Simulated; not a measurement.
## AlGaN₂: 5 runs along one coordinate

System: AlGaN₂ (P-4m2, 4 atoms in the cell).
Method: DFT r2SCAN, scalar-relativistic, plane waves, PAW, no spin polarisation.

The 5 runs differ only in the geometry, by a strain of the cell at fixed fractional positions. Against run 3, the strain is εxx = η and εyy = η. The structure derives from a Materials Project entry.

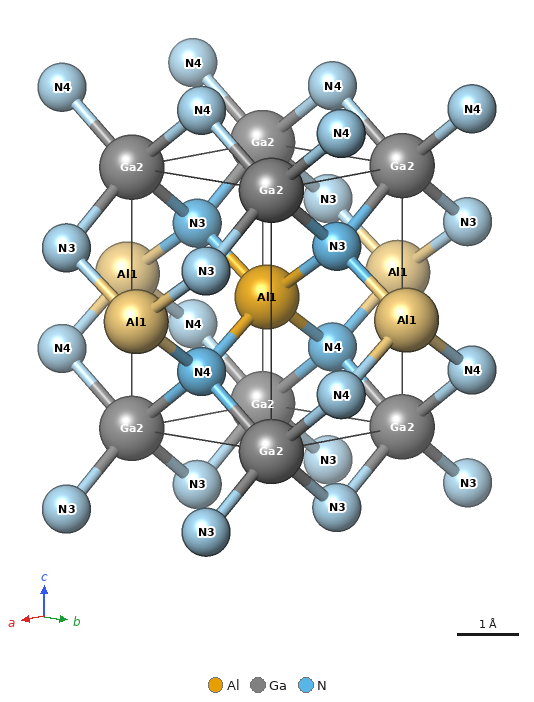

Figure 1. The structure of run 3 (ball-and-stick view of the cell of the calculation, seen at an oblique angle; neighbours outside the cell are drawn fainter; atoms are numbered from 1 in the order of the input). An atom can appear more than once, as a periodic image.

**Input of run 3**
```yaml
crystal:
  lattice:
    - [3.1408770487, 0.0, 0.0]
    - [0.0, 3.1408770487, 0.0]
    - [0.0, 0.0, 4.3574803709]
  atoms:
    - { symbol: Al, position: [0.5, 0.5, 0.5] }
    - { symbol: Ga, position: [0.0, 0.0, 0.0] }
    - { symbol: "N", position: [0.5, 0.0, 0.73826481] }
    - { symbol: "N", position: [0.0, 0.5, 0.26173519] }
basis:
  ecutwfc: 500
kpoints:
  mp_grid: { grid: [8, 8, 6] }
hamiltonian:
  xc: r2scan
scf:
  occupations: { method: gaussian, width: 0.05 }
output:
  forces: true
  stress: true
  eigenvalues: true
```

Command:
```bash
dft run input.yaml --threads 1 --pin off --max-ram 2560MiB --backend cpu --events-out ev --progress --plain --runs-dir out
```

Run 4 differs from it as follows:
```diff
-    - [3.1408770487, 0.0, 0.0]
-    - [0.0, 3.1408770487, 0.0]
+    - [3.1879902044, 0.0, 0.0]
+    - [0.0, 3.1879902044, 0.0]
```

**Results, with one run withheld**

```csv
run,strain parameter η (%),"free energy per atom, from the lowest run given (meV)",pressure (GPa),gap on the mesh (eV)
1,−3.0000,39.00,17.57,3.83
2,−1.5000,11.62,9.68,3.70
3,0.0000,0.00,2.74,3.49
4,1.5000,?,?,?
5,3.0000,18.62,−8.69,3.06
```

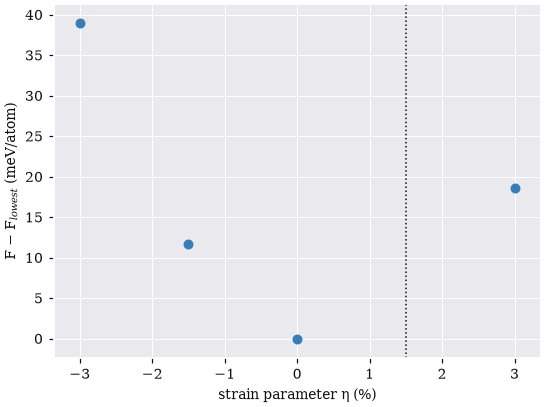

Figure 2. Free energy per atom of the runs given; the dotted line marks run 4.

Fit the runs given and predict run 4.

A quadratic polynomial in the coordinate, fitted to the 4 runs given, misses them by at most 0.39 meV per atom. With x = η + 0.3750, it reads F = 1.4198 − 5.7852 x + 3.2285 x² (meV per atom). At run 4 it gives 1.92 meV per atom, and the run itself gives 2.76. The fit has its minimum at η = 0.5210 %. The gap on the mesh goes, without turning, from 3.83 eV in run 1 to 3.06 eV in run 5; run 4 has 3.27 eV. These are gaps of this functional on this mesh, which can miss the band edges; they aren't the measured gap.

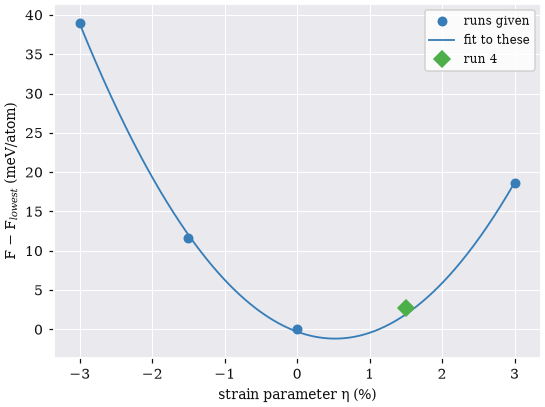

Figure 3. The fit and the withheld run.

**Output, shortened to warnings, some set-up lines, iterations and results (run 4)**
```
Basis set: ecut = 500 eV, 1107 PW (Γ), exchange–correlation on 96×96×128 points (64 copies of the dense FFT grid, shifted against one another)
Symmetry: 8 space group operations
k-points: 60 of 384 (time reversal used)
Initial density: superposition of atomic densities (neutral atoms: chi_scale 0, normalization atom), corrected by the library's trained network
[...]
SCF iter   1: F=—  HF=-5104.690949 eV  |F-HF|=—  |Δ(HF+E_count)|=         —  Δρ=9.67e-3  dr2=2.39e-2  dr2_τ=2.37e-1  ethr=1.77e-3  ⟨swp⟩=5.4  Hψ=5120  notcnv=0
SCF iter   2: F=—  HF=-5104.789194 eV  |F-HF|=—  |Δ(HF+E_count)|=   9.82e-2  Δρ=4.36e-3  dr2=4.65e-3  dr2_τ=1.79e-4  ethr=9.19e-5  ⟨swp⟩=2.2  Hψ=2535  notcnv=0
SCF iter   3: F=—  HF=-5104.789078 eV  |F-HF|=—  |Δ(HF+E_count)|=   1.17e-4  Δρ=2.63e-3  dr2=1.11e-3  dr2_τ=6.31e-5  ethr=1.79e-5  ⟨swp⟩=2.0  Hψ=1856  notcnv=0
SCF iter   4: F=—  HF=-5104.789073 eV  |F-HF|=—  |Δ(HF+E_count)|=   4.67e-6  Δρ=5.97e-4  dr2=1.74e-4  dr2_τ=5.05e-5  ethr=4.29e-6  ⟨swp⟩=2.0  Hψ=1688  notcnv=0
SCF iter   5: F=—  HF=-5104.789032 eV  |F-HF|=—  |Δ(HF+E_count)|=   4.13e-5  Δρ=1.33e-4  dr2=7.44e-6  dr2_τ=4.27e-7  ethr=6.71e-7  ⟨swp⟩=2.2  Hψ=1736  notcnv=0
SCF iter   6: F=—  HF=-5104.789032 eV  |F-HF|=—  |Δ(HF+E_count)|=   1.93e-7  Δρ=7.96e-5  dr2=2.93e-6  dr2_τ=1.67e-7  ethr=2.86e-8  ⟨swp⟩=2.0  Hψ=1778  notcnv=0
SCF iter   7: F=—  HF=-5104.789032 eV  |F-HF|=—  |Δ(HF+E_count)|=   3.24e-7  Δρ=3.74e-5  dr2=6.49e-7  dr2_τ=8.21e-9  ethr=1.13e-8  ⟨swp⟩=2.0  Hψ=1372  notcnv=0
SCF iter   8: F=-5104.789031 eV  HF=-5104.789031 eV  |F-HF|=3.57e-8  |Δ(HF+E_count)|=   1.02e-7  Δρ=1.15e-5  dr2=6.20e-8  dr2_τ=1.19e-9  ethr=3.85e-10  ⟨swp⟩=3.0  Hψ=3828  …
SCF 1 converged in 8 iterations: F = -5104.789031 eV  dr2 = 6.20e-8
SCF converged after 8 iterations
Free energy (F): -5104.789031 eV
Harris-Foulkes:  -5104.789031 eV  (|F-HF|=3.57e-8)
Internal energy: -5104.789031 eV  (E = F + TS)
E sigma→0 (E₀):  -5104.789031 eV
Fermi energy:    9.558337 eV
--- Per-component energies (eV) ---
  E_band       = -17.024954
  E_kinetic    = 406.058724
  E_local      = -2474.525856  (includes V_loc(G=0)·N_el)
  E_nonlocal   = 530.460123
  E_hartree    = 1122.270055
  E_xc         = -220.101108
  E_vxc        = -262.091882  (∫ρ·V_xc dr)
  E_paw        = -2739.602431  (= ΣΔE_a)
  E_vpaw       = -475.693240  (= ΣTr[D̂ρ^β])
  E_aug_tail   = -0.000007  (compensation charges beyond the density's cutoff)
  E_vtau       = 14.231799  (kinetic-family band-sum trace: ∫τ·v_τ [+ j·A + Jᵃ·Aᵃ] dr)
  E_ewald      = -1728.576224
  E_core_change = -0.772307  (= ΣΔE_core)
  E_smearing   = -0.000000  (= −TS)
  E_closure    = -0.000000  (closes the sum)
  Σ components = -5104.789031   (vs F -5104.789031, Δ=0.00e0)
--- Forces (eV/Å), atoms counted from 1 ---
  atom   1  Al    -0.00000000     0.00000000     0.00000000
  atom   2  Ga    -0.00000000     0.00000000     0.00000000
  atom   3  N      0.00000000     0.00000000     0.03981986
  atom   4  N      0.00000000     0.00000000    -0.03981986
  max |Σ_I F_I| component: 1.39e-17 eV/Å
--- Stress (GPa, compression-positive) ---
       -4.658952       0.000000      -0.000000
        0.000000      -4.658952       0.000000
       -0.000000       0.000000      -0.747066
  P = ⅓ Tr σ = -3.3550 GPa (-33.550 kbar)
```

Time and hardware: 5 timed runs behind this (r2SCAN single point; inputs of 4 atoms) took 10 to 14 s of wall time each (median 12 s), on one thread of Intel Xeon Platinum 8259CL (Skylake/Cascade Lake). The hosts were shared, so the times are rough. The program was a development build.
